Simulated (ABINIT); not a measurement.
**Run report: InSe, band-structure run**

System: InSe (R3m, 4 atoms in the cell).
Method: Kohn-Sham DFT of a periodic cell, TB-mBJ, JTH PAW LDA v2.0 (ABINIT 10.8.3).

The structure derives from an entry of the Crystallography Open Database. The run did not end well.

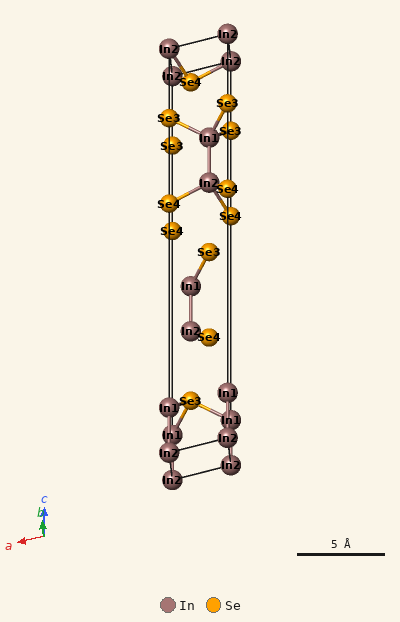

Figure 1. The structure (ball-and-stick view of the cell 3 times as large as that of the calculation, set on its symmetry axes, seen at an oblique angle; atoms are numbered from 1 in the order of the input). An atom can appear more than once, as a periodic image. Near neighbours in the periodic cell (some may lie outside the picture): In has 1 In at 2.82 Å and 3 Se at 2.63 to 2.64 Å; Se has 3 In at 2.63 to 2.64 Å.

## Input
```
ndtset 2

pp_dirpath "./"
pseudos "In.LDA_PW-JTH.xml, Se.LDA_PW-JTH.xml"

acell 16.5355823142 16.5355823142 16.5355823142
rprim
     0.2285648112     0.1319619553     0.9645435031
    -0.2285648112     0.1319619553     0.9645435031
     0.0000000000    -0.2639239105     0.9645435031
ntypat 2
znucl 49 34
natom 4
typat 1 1 2 2
xred
     0.8886000000     0.8886000000     0.8886000000
     0.0000000000     0.0000000000     0.0000000000
     0.1719000000     0.1719000000     0.1719000000
     0.3835000000     0.3835000000     0.3835000000

ecut 26.0
pawecutdg 48.0

ixc -208012
usekden 1
pawxcdev 0

occopt 3
tsmear 0.00183747

nstep 100
diemix 0.3
optforces 0
optstress 0

iomode 3
prtwf 0
prteig 0
prtebands 0
prtden1 1
prtkden1 1

kptopt1 1
ngkpt1 6 6 6
nshiftk1 1
shiftk1 0.0 0.0 0.0
nband1 23
tolvrs1 1.0e-7

iscf2 -2
getden2 1
getkden2 1
nband2 29
nbdbuf2 4
tolwfr2 1.0e-11
kptopt2 -2
ndivsm2 8
prteig2 1
prtvol2 -3
kptbounds2
     0.0000000000     0.0000000000     0.0000000000
     0.5000000000     0.0000000000     0.0000000000
     0.5000000000     0.1791451724    -0.1791451724
```

Launch command:
```bash
mpirun --bind-to none -np 4 abinit run.abi > log 2>&1
```

## What the program printed
```
.Version 10.8.3 of ABINIT
 DATASET    1 : space group R3 m (#160); Bravais hR (rhombohedral)
================================================================================
 Values of the parameters that define the memory need for DATASET  1.
     intxc =       0    ionmov =       0      iscf =       7    lmnmax =      18
     lnmax =       6     mgfft =      80  mpssoang =       3    mqgrid =    3001
     natom =       4  nloc_mem =       2    nspden =       1   nspinor =       1
    nsppol =       1      nsym =       6    n1xccc =       1    ntypat =       2
    occopt =       3   xclevel =       2
       mpw =        5018          nfft =      512000          nkpt =          32
Pmy_natom=         1
 PAW method is used; the additional fine FFT grid is defined by:
   mgfftf=       108    nfftf =   1259712
================================================================================
================================================================================

 DATASET    2 : space group R3 m (#160); Bravais hR (rhombohedral)
================================================================================
 Values of the parameters that define the memory need for DATASET  2.
     intxc =       0    ionmov =       0      iscf =      -2    lmnmax =      18
     lnmax =       6     mgfft =      80  mpssoang =       3    mqgrid =    3001
     natom =       4  nloc_mem =       2    nspden =       1   nspinor =       1
    nsppol =       1      nsym =       6    n1xccc =       1    ntypat =       2
    occopt =       3   xclevel =       2
       mpw =        5018          nfft =      512000          nkpt =          22
Pmy_natom=         1
 PAW method is used; the additional fine FFT grid is defined by:
   mgfftf=       108    nfftf =   1259712
================================================================================
================================================================================

--------------------------------------------------------------------------------
------------- Echo of variables that govern the present computation ------------
--------------------------------------------------------------------------------
 -outvars: echo values of preprocessed input variables --------
            acell      1.6535582314E+01  1.6535582314E+01  1.6535582314E+01 Bohr
              amu      1.14820000E+02  7.89600000E+01
           diemix      3.00000000E-01
             ecut      2.60000000E+01 Hartree
           getden1          0
           getden2          1
          getkden1          0
          getkden2          1
             iscf1          7
             iscf2         -2
              ixc     -208012
           jdtset        1    2
           kptopt1          1
           kptopt2         -2
         kptrlatt        6    0    0      0    6    0      0    0    6
          kptrlen1     4.53534270E+01
          kptrlen2     3.00000000E+01
            natom           4
            nband1         23
            nband2         29
           nbdbuf1          0
           nbdbuf2          4
           ndtset           2
           ndivsm1          0
           ndivsm2          8
            ngfft          80      80      80
          ngfftdg         108     108     108
             nkpt1         32
             nkpt2         22
            nstep         100
             nsym           6
           ntypat           2
           occopt           3
        optforces           0
        optstress           0
        pawecutdg      4.80000000E+01 Hartree
         pawxcdev           0
        prtebands           0
           prteig1          0
           prteig2          1
          prtkden           1
           prtvol1          0
           prtvol2         -3
            prtwf           0
            rprim      2.2856481120E-01  1.3196195530E-01  9.6454350310E-01
                      -2.2856481120E-01  1.3196195530E-01  9.6454350310E-01
                       0.0000000000E+00 -2.6392391050E-01  9.6454350310E-01
           shiftk1     0.00000000E+00  0.00000000E+00  0.00000000E+00
           shiftk2     5.00000000E-01  5.00000000E-01  5.00000000E-01
          spgroup         160
           tolvrs1     1.00000000E-07
           tolvrs2     0.00000000E+00
           tolwfr1     0.00000000E+00
           tolwfr2     1.00000000E-11
           tsmear      1.83747000E-03 Hartree
            typat      1  1  2  2
          usekden           1
           useylm           1
           xangst     -2.2728615750E-17  7.7754718341E-10  2.2499351984E+01
                       0.0000000000E+00  0.0000000000E+00  0.0000000000E+00
                       2.6997760039E-17  1.5041677894E-10  4.3525079969E+00
                      -1.5492483378E-16  3.3557200399E-10  9.7102199930E+00
            xcart     -4.2950858988E-17  1.4693512266E-09  4.2517613260E+01
                       0.0000000000E+00  0.0000000000E+00  0.0000000000E+00
                       5.1018372487E-17  2.8424651695E-10  8.2250480749E+00
                      -2.9276550595E-16  6.3413918307E-10  1.8349656409E+01
             xred      8.8860000000E-01  8.8860000000E-01  8.8860000000E-01
                       0.0000000000E+00  0.0000000000E+00  0.0000000000E+00
                       1.7190000000E-01  1.7190000000E-01  1.7190000000E-01
                       3.8350000000E-01  3.8350000000E-01  3.8350000000E-01
            znucl       49.00000   34.00000

================================================================================

 chkinp: Checking input parameters for consistency, jdtset=   1.

 chkinp: Checking input parameters for consistency, jdtset=   2.

================================================================================
== DATASET  1 ==================================================================

--- !DatasetInfo
iteration_state: {dtset: 1, }
dimensions: {natom: 4, nkpt: 32, mband: 23, nsppol: 1, nspinor: 1, nspden: 1, mpw: 5018, }
cutoff_energies: {ecut:  26.0, pawecutdg:  48.0, }
electrons: {nelect:   3.80000000E+01, charge:   0.00000000E+00, occopt:   3.00000000E+00, tsmear:   1.83747000E-03, }
meta: {optdriver: 0, ionmov: 0, optcell: 0, iscf: 7, paral_kgb: 0, }
...

 Real(R)+Recip(G) space primitive vectors, cartesian coordinates (Bohr,Bohr^-1):
 R(1)=  3.7794522  2.1820678 15.9492885  G(1)=  0.1322943  0.0763802  0.0208996
 R(2)= -3.7794522  2.1820678 15.9492885  G(2)= -0.1322943  0.0763802  0.0208996
 R(3)=  0.0000000 -4.3641355 15.9492885  G(3)=  0.0000000 -0.1527603  0.0208996
 Unit cell volume ucvol=  7.8920470E+02 bohr^3
 Angles (23,13,12)=  2.64251818E+01  2.64251818E+01  2.64251818E+01 degrees

 Coarse grid specifications (used for wave-functions):

 getcut: wavevector=  0.0000  0.0000  0.0000  ngfft=  80  80  80
         ecut(hartree)=     26.000   => boxcut(ratio)=   2.10789

 Fine grid specifications (used for densities):

 getcut: wavevector=  0.0000  0.0000  0.0000  ngfft= 108 108 108
         ecut(hartree)=     48.000   => boxcut(ratio)=   2.09452

--- Pseudopotential description ------------------------------------------------
- pspini: atom type   1  psp file is ./In.LDA_PW-JTH.xml
 Pseudopotential format is: paw10
 basis_size (lnmax)=  6 (lmn_size= 18), orbitals=   0   0   1   1   2   2
 Spheres core radius: rc_sph= 2.50644782
 Shapefunction is BESSEL type: shapef(r,l)=aa(1,l)*jl(q(1,l)*r)+aa(2,l)*jl(q(2,l)*r)
 Radius for shape functions =  1.40569481
 Compensation charge density is not taken into account in XC energy/potential

- pspini: atom type   2  psp file is ./Se.LDA_PW-JTH.xml
 Pseudopotential format is: paw10
 basis_size (lnmax)=  4 (lmn_size=  8), orbitals=   0   0   1   1
 Spheres core radius: rc_sph= 2.21132333
 Shapefunction is BESSEL type: shapef(r,l)=aa(1,l)*jl(q(1,l)*r)+aa(2,l)*jl(q(2,l)*r)
 Radius for shape functions =  2.00656599
 Compensation charge density is not taken into account in XC energy/potential

   4.22381822E+03                                ecore*ucvol(ha*bohr**3)
--------------------------------------------------------------------------------

================================================================================

--- !BeginCycle
iteration_state: {dtset: 1, }
solver: {iscf: 7, nstep: 100, nline: 4, wfoptalg: 10, }
tolerances: {tolvrs: 1.00E-07, }
...

     iter   Etot(hartree)      deltaE(h)  residm     vres2
 ETOT  1  -108.61713648876    -1.086E+02 6.763E-02 3.436E+04
 ETOT  2  -107.50041473330     1.117E+00 1.276E-02 1.365E+04
 ETOT  3  -107.37001115674     1.304E-01 3.405E-03 3.983E+03
 ETOT  4  -107.03758356708     3.324E-01 3.171E-03 3.649E+03
 ETOT  5  -106.97848547255     5.910E-02 1.168E-03 1.073E+03
 ETOT  6  -107.01038183035    -3.190E-02 9.916E-04 5.101E+02
 ETOT  7  -107.03345742267    -2.308E-02 1.869E-04 1.925E+02
 ETOT  8  -107.03724425801    -3.787E-03 8.348E-04 6.363E+01
 ETOT  9  -107.02388875016     1.336E-02 2.249E-04 2.250E+01
 ETOT 10  -107.02360061225     2.881E-04 7.052E-04 1.136E+01
 ETOT 11  -107.02516333829    -1.563E-03 1.056E-04 5.237E+00
 ETOT 12  -107.02500158236     1.618E-04 1.039E-04 2.549E+00
 ETOT 13  -107.02529768234    -2.961E-04 4.645E-04 1.248E+00
 ETOT 14  -107.02547554621    -1.779E-04 6.503E-05 6.117E-01
 ETOT 15  -107.02522423086     2.513E-04 2.153E-04 3.007E-01
 ETOT 16  -107.02522265140     1.579E-06 3.394E-05 1.476E-01
 ETOT 17  -107.02525070729    -2.806E-05 8.322E-05 7.254E-02
 ETOT 18  -107.02526748068    -1.677E-05 1.641E-05 3.547E-02
 ETOT 19  -107.02527133377    -3.853E-06 2.989E-05 1.745E-02
 ETOT 20  -107.02524663114     2.470E-05 9.986E-06 8.541E-03
 ETOT 21  -107.02524740789    -7.768E-07 1.059E-05 4.176E-03
 ETOT 22  -107.02526116440    -1.376E-05 6.671E-06 2.027E-03
 ETOT 23  -107.02526236751    -1.203E-06 3.713E-06 9.935E-04
 ETOT 24  -107.02526467201    -2.304E-06 4.460E-06 4.871E-04
 ETOT 25  -107.02526265730     2.015E-06 1.320E-06 2.386E-04
 ETOT 26  -107.02526036854     2.289E-06 2.975E-06 1.175E-04
 ETOT 27  -107.02526248980    -2.121E-06 6.701E-07 5.715E-05
 ETOT 28  -107.02526265589    -1.661E-07 1.984E-06 2.810E-05
 ETOT 29  -107.02526171110     9.448E-07 6.614E-07 1.392E-05
 ETOT 30  -107.02526152668     1.844E-07 1.323E-06 6.840E-06
 ETOT 31  -107.02526124833     2.783E-07 6.525E-07 3.352E-06
```

## Outcome

```tsv
quantity	value
outcome	stopped at the time limit
space group (tolerance 0.01 Å)	R3m (160)
hardware	4 threads of AMD EPYC (Zen 3), 16 GiB of memory available, shared host
wall time	21 min
peak memory	0.36 GiB
```

## What went wrong

The run was cut off by its time limit, so the output is incomplete.
